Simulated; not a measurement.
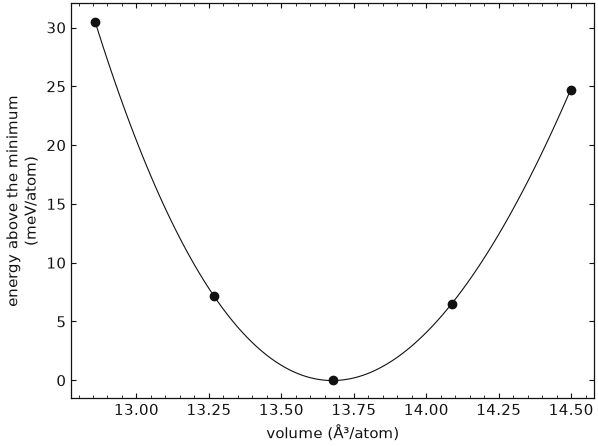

The figure shows the energy above the minimum against volume for Al₂Ru, space group I4/mmm (No. 139).

The given structure:
```yaml
crystal:
  lattice:
    - [-1.56068, 1.56068, 4.21155]
    - [1.56068, -1.56068, 4.21155]
    - [1.56068, 1.56068, -4.21155]
  atoms:
    - { symbol: Al, position: [0.65908, 0.65908, 0.00000] }
    - { symbol: Al, position: [0.34092, 0.34092, 0.00000] }
    - { symbol: Ru, position: [0.00000, 0.00000, 0.00000] }
```

Computed with an electronic-structure code: third-order Birch-Murnaghan fit to density functional energies at scaled volumes of the given relaxed cell, shape and atoms relaxed at each volume (as far as symmetry leaves them free); energies count from the fitted minimum; plane waves with PAW datasets, Γ-centred k mesh. Level: PBEsol, no spin polarisation.

wave cutoff 420 eV; k mesh 18×18×18; occupations Gaussian; smearing width 0.1 eV.

From this curve and the settings, what does the calculation give for the pressure at the same points?

The pressure falls from 12.64 GPa at volume 12.857 Å³/atom to −9.12 GPa at 14.498 Å³/atom, and changes sign near 13.68 Å³/atom.

| volume (Å³/atom) | pressure (GPa) |
| --- | --- |
| 12.857 | 12.64 |
| 13.267 | 5.80 |
| 13.678 | 0.00 |
| 14.088 | −4.94 |
| 14.498 | −9.12 |

Wall times with 3 atoms in the input, where recorded: PBEsol cell relaxation, 73 s on one thread of AMD EPYC 7R43 (Zen 3); PBEsol fixed-volume relaxation (4 runs), 2.4 to 3 min each on one thread of Intel Xeon at 2.5 GHz (Skylake/Cascade Lake). The times give a sense of scale, and aren't a controlled comparison. The hosts were shared with other jobs. The program was a development build.
